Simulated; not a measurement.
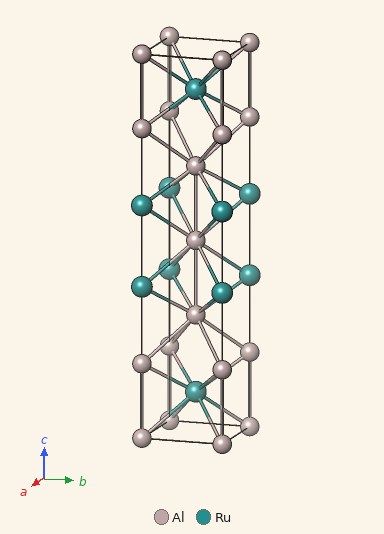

Ball-and-stick representation of a periodic structure, projected slightly off an axis. The wireframe shows the conventional unit cell. Cell: a = 3.08 Å, b = 3.08 Å, c = 14.27 Å, α = 90.00°, β = 90.00°, γ = 90.00°.

The structure was taken from a structure listed in the Materials Project. Earlier steps of the study may have refined or changed the cell and positions. It went into a calculation with the program.

**What can be read from this drawing?**

The stoichiometry is Al3Ru2. The atoms follow space group I4/mmm (No. 139); the Bravais lattice is body-centred tetragonal. Atoms per cell: 10 (6 Al, 4 Ru). With all contacts inside bonding distance counted, the coordination numbers are Al 9 to 10 (mean 9.3) and Ru 8. Not all metal-metal contacts are counted.

Electronic-structure method: DFT r2SCAN, scalar-relativistic, plane waves, PAW. Parameters: wavefunction cutoff 500 eV, k-points about 0.18 Å⁻¹ apart, Gaussian smearing of 0.1 eV, no spin polarisation.

**Metal or not?**

A metal: bands cross the Fermi level.

**What does a Bader analysis give?**

Al +1.90 to +1.94 e; Ru -2.87 e.

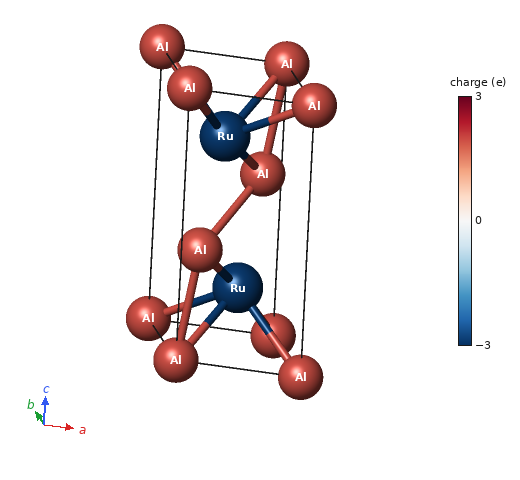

The atoms coloured by those charges. The run's cell of 5 atoms is drawn in a reduced setting, so axes and origin can differ from the first picture.

**Can this geometry be taken as optimised?**

Yes. All forces vanish to within 0.01 eV/Å. The pressure is 0.0 GPa, close to zero.

Time and hardware: a run of the r2SCAN single point behind this (5 atoms in its input) took 5.2 min (wall time) on one thread of Intel Xeon Platinum 8259CL (Skylake/Cascade Lake), with a peak memory of 1.9 GiB. Launch command: `dft run input.yaml --threads 1 --pin off --max-ram 2560MiB --backend cpu --events-out ev --progress --plain --runs-dir out`. The host was shared with other jobs. The program was a development build.
